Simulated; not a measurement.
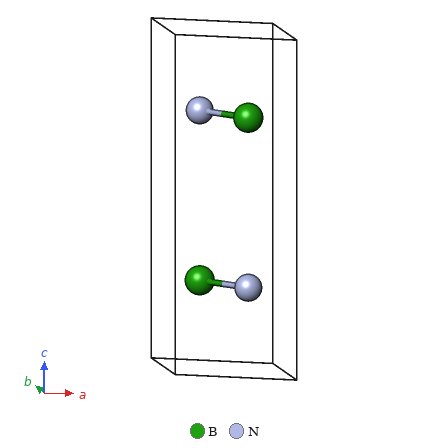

System: BN, space group P6_3/mmc (No. 194). The picture shows the conventional cell.

Structure:
```cif
data_structure
_symmetry_space_group_name_H-M 'P 1'
_symmetry_Int_Tables_number 1
_cell_length_a 2.5040
_cell_length_b 2.5040
_cell_length_c 6.6612
_cell_angle_alpha 90.000
_cell_angle_beta 90.000
_cell_angle_gamma 120.000
_cell_volume 36.17
loop_
_atom_site_label
_atom_site_type_symbol
_atom_site_fract_x
_atom_site_fract_y
_atom_site_fract_z
_atom_site_occupancy
B1 B 0.33333 0.66667 0.25000 1
B2 B 0.66667 0.33333 0.75000 1
N1 N 0.33333 0.66667 0.75000 1
N2 N 0.66667 0.33333 0.25000 1
```

Method: periodic Kohn-Sham DFT of a crystal at fixed atoms, scaled to the stated factor times the given cell; pressure positive in compression, energy less spherical unpolarised free atoms. Level: PBE.

- method: all-electron LAPW
- relativity: scalar
- k mesh: 11×11×4
- occupations: Fermi–Dirac
- smearing width: 0.02 eV
- basis error target: 1 (meV/atom)
- nucleus: Gaussian

V(given) is 9.04 Å³/atom.

Predict the energy less free atoms and pressure against V/V(given). The V/V(given) takes the values 0.94, 0.98, 1.01, 1.04.

The energy less free atoms is −8.7556 eV/atom at V/V(given) 0.94 and −8.7913 eV/atom at 1.04; the lowest computed point is at V/V(given) 1.01 (−8.7956 eV/atom), and no other minimum shows among the points. The pressure falls from 20.4 GPa at V/V(given) 0.94 to −5.8 GPa at 1.04, and changes sign near 1.01.

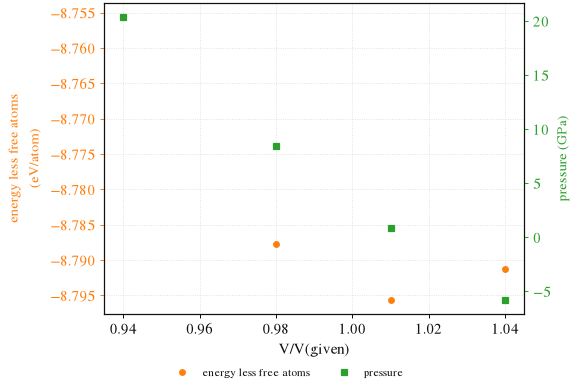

Caveats: the atomic fractions, and in a volume scan the shape, are frozen while scaling, which makes layered, chain and framework solids too stiff.

Run times: 4 timed runs behind this (inputs of 4 atoms) took 17 to 18 s of wall time each, on one thread of Intel Xeon Platinum 8488C (Sapphire Rapids). Launch command: `dft run input.yaml --threads 1 --pin off --max-ram 4096MiB --backend cpu --events-out ev --progress --plain --runs-dir out`. The hosts were shared, so the times are rough. The program was a development build.
